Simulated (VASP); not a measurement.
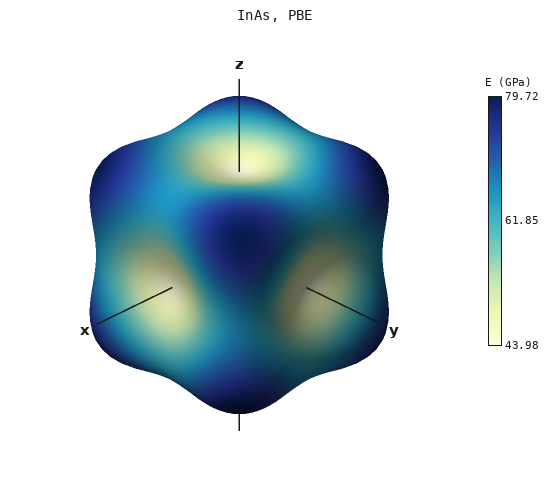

Caption: Young's modulus as a surface whose radius and colour give its value in each direction for InAs, space group F-43m (No. 216).

The cell shown is the relaxed one, at which the result was read.

Over all directions E runs from 44 to 80 GPa, a ratio of 1.81. E is 44 GPa along x, y and z alike, and 80 GPa along the body diagonal x + y + z. The Hill averages are K = 49 GPa and G = 25 GPa; K/G = 1.98.

How it was computed, with VASP 6.6.1: plane-wave DFT, no spin polarisation; elastic constants in Voigt order on the axes of the given cell. Level: PBE.

| setting | value |
| --- | --- |
| k mesh | 10×10×10 |
| occupations | Gaussian |
| smearing width | 0.03 eV |
| potentials | VASP PAW PBE potentials, recommended |
| wave cutoff | 600 eV |
| read at | relaxed cell |

Starting cell:
```xyz
2
Lattice="0.0000 3.0948 3.0948 3.0948 0.0000 3.0948 3.0948 3.0948 0.0000" Properties=species:S:1:pos:R:3 pbc="T T T"
In    0.0000    0.0000    0.0000
As    1.5474    1.5474    1.5474
```

Input file:
```
SYSTEM = InAs
  ALGO = Normal
  EDIFF = 1E-8
  ENCUT = 600
  GGA = PE
  IBRION = 6
  ISIF = 3
  ISMEAR = 0
  LASPH = .TRUE.
  LCHARG = .FALSE.
  LREAL = .FALSE.
  LWAVE = .FALSE.
  NELM = 80
  NFREE = 2
  NSW = 1
  POTIM = 0.015
  PREC = Accurate
  SIGMA = 0.03
```

Launched with:
```bash
cat potpaw_PBE.64/In_d/POTCAR potpaw_PBE.64/As/POTCAR > POTCAR
cp INCAR.step1 INCAR
mpirun -np 1 vasp_std > vasp.out
cp CONTCAR POSCAR
cp INCAR.step2 INCAR
mpirun -np 1 vasp_std > vasp.out
```

Timing: the PBE elastic-constant run behind this (2 atoms in its input) took 40 min (wall time) on one MPI rank of Intel Xeon Platinum 8175M (Skylake/Cascade Lake). The host was shared with other jobs.
